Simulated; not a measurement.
System: GeSb$_{2}$Te$_{4}$.

```yaml
crystal:
  lattice:
    - [4.21663, 0.00000, 0.00000]
    - [-2.10831, 3.65170, 0.00000]
    - [0.00000, 0.00000, 38.57690]
  atoms:
    - { symbol: Te, position: [0.66667, 0.33333, 0.04149] }
    - { symbol: Te, position: [0.33333, 0.66667, 0.37482] }
    - { symbol: Te, position: [0.00000, 0.00000, 0.70816] }
    - { symbol: Te, position: [0.00000, 0.00000, 0.29184] }
    - { symbol: Te, position: [0.66667, 0.33333, 0.62518] }
    - { symbol: Te, position: [0.33333, 0.66667, 0.95851] }
    - { symbol: Te, position: [0.33333, 0.66667, 0.23715] }
    - { symbol: Te, position: [0.00000, 0.00000, 0.57048] }
    - { symbol: Te, position: [0.66667, 0.33333, 0.90381] }
    - { symbol: Te, position: [0.33333, 0.66667, 0.09619] }
    - { symbol: Te, position: [0.00000, 0.00000, 0.42952] }
    - { symbol: Te, position: [0.66667, 0.33333, 0.76285] }
    - { symbol: Sb, position: [0.66667, 0.33333, 0.19179] }
    - { symbol: Sb, position: [0.33333, 0.66667, 0.52513] }
    - { symbol: Sb, position: [0.00000, 0.00000, 0.85846] }
    - { symbol: Sb, position: [0.00000, 0.00000, 0.14154] }
    - { symbol: Sb, position: [0.66667, 0.33333, 0.47487] }
    - { symbol: Sb, position: [0.33333, 0.66667, 0.80821] }
    - { symbol: Ge, position: [0.00000, 0.00000, 0.00000] }
    - { symbol: Ge, position: [0.66667, 0.33333, 0.33333] }
    - { symbol: Ge, position: [0.33333, 0.66667, 0.66667] }
```

Space group R-3m; a cell that goes back to a database of computed crystals (as listed there, or changed since), not necessarily the ambient phase.

Level of theory: Kohn-Sham DFT of a periodic cell, LDA, built-in PAW.

**What can the converged valence pseudo-density and electron localisation function tell about the bonding?**

Ge–Te (2.91 Å): ρ at the midpoint is about 0.29 e/Å³; the ELF peaks at about 0.65 in the valence shell of Te, 1.3 Å from its nucleus, and is about 0.55 at the midpoint.
Sb–Te (3.00 Å): ρ is about 0.31 e/Å³ halfway; the ELF peaks at about 0.60 between the atoms.

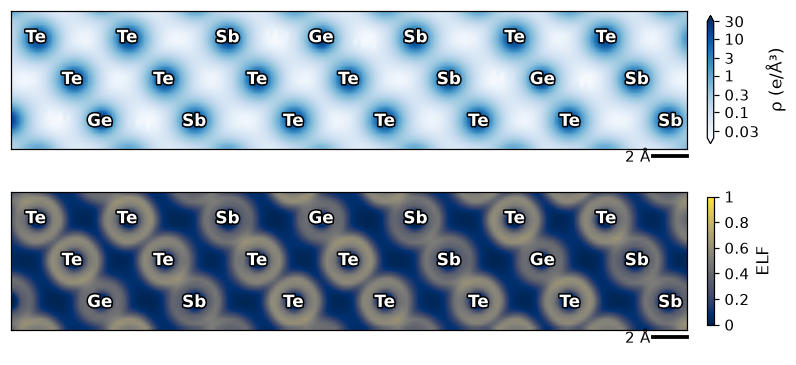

Computed valence pseudo-density and electron localisation function on the (110) plane of the conventional cell, in this order. 

In a PAW calculation such maps are meaningful between the atoms, not at the nuclei.

Timing: the LDA cell relaxation behind this (7 atoms in its input) took 81 s (wall time) on 4 threads of Arm Neoverse V1, with a peak memory of 0.93 GiB. Launch command: `dft run input.yaml --threads 4 --pin off --max-ram 11264MiB --backend cpu --events-out ev --progress --plain --runs-dir out`. The host was shared, and the program was a development build.
